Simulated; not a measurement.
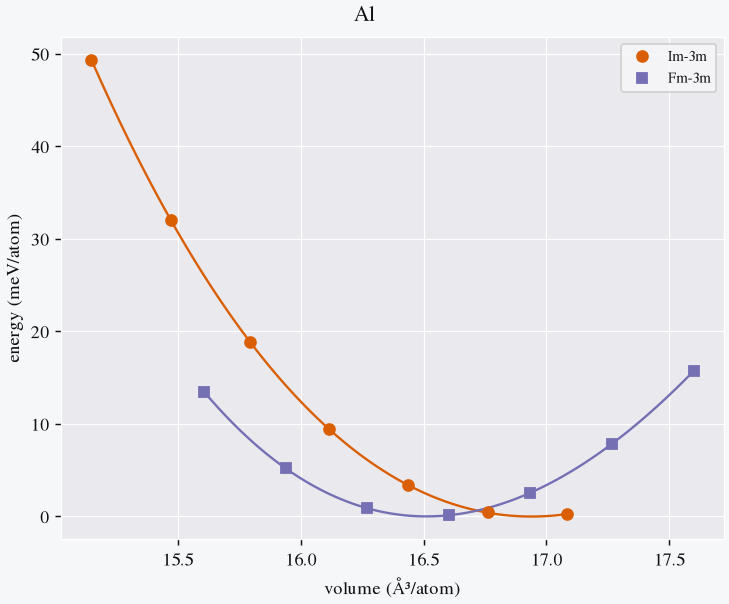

The picture above shows the energy against volume, with one curve for each structure, for Al. Each energy curve has its own zero, so the curves don't rank the structures.

Calculation: all-electron LAPW DFT, no spin polarisation; energies at scaled volumes of the given cell, shape and fractions fixed, counted from the fit's minimum, third-order Birch-Murnaghan fit. Level: PBE.

occupations Fermi–Dirac; smearing width 0.05 eV; potentials all electron LAPW, scalar relativistic.

Settings that differ: Im-3m: k mesh 12×12×12; Fm-3m: k mesh 11×11×11.

### Order the curves by fitted equilibrium volume, smallest first.

Fm-3m 16.511, Im-3m 16.939 Å³/atom.

### Order the curves by fitted bulk modulus, smallest first.

Im-3m 69.8, Fm-3m 78.8 GPa.

Of two timed runs behind this (PBE equation of state), the shorter needed 11 s of wall time and the longer 17 s, on one thread of Arm Neoverse V1 or Arm Neoverse V2. The hosts were shared, and the program was a development build.
